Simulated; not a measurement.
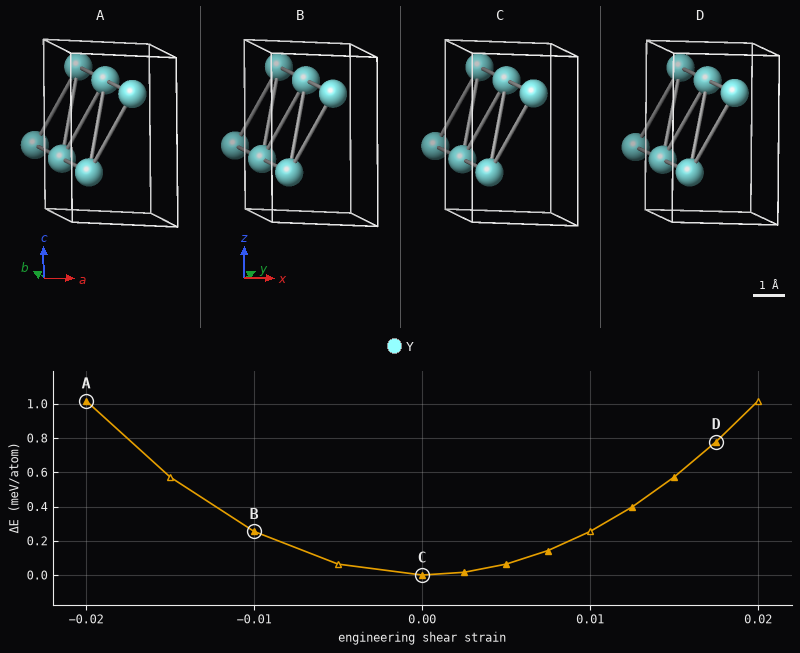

Crystalline Y (P6_3/mmc): the cell is strained in shear in the xz plane, with the atoms kept at their fractional coordinates. x, y and z are the Cartesian axes of the input. The lettered frames are marked on the plot. Hollow markers are points alike by symmetry, not computed again. A ball-and-stick model of the cell of the calculation, repeated 1 × 3 × 1 with one cell outlined, seen slightly off an axis.

These are results of DFT PBEsol, scalar-relativistic, plane waves, PAW, not measurements. Settings: plane-wave cutoff 420 eV; k-point mesh 18 × 18 × 12; occupations gaussian; smearing width 0.15 eV; no spin polarisation. Energies (free energies at the smearing named) are counted from the relaxed crystal.

Question: Describe the profile.

Answer: Of the computed points the lowest is at the strain 0.00, 0.00 meV/atom. At the ends of the scan the energy is 1.02 meV/atom (−0.02) and 1.02 meV/atom (0.02). The curvature at zero strain, (1/V) d²E/dε², is about 26 GPa; it is C₅₅ with clamped ions. The distortion takes the space group from P6_3/mmc to C2/c. At the strain −0.02 the cell of the drawing goes α 90.0° → 89.4°, β 90.0° → 91.1°.

Cost: 9 of the runs behind this (PBEsol single point; inputs of 2 atoms) took 11 to 44 s of wall time each (median 32 s), on one thread of Arm Neoverse V2. Launch command: `dft run input.yaml --threads 1 --pin off --max-ram 2560MiB --backend cpu --events-out ev --progress --plain --runs-dir out`. The hosts were shared, and the program was a development build.
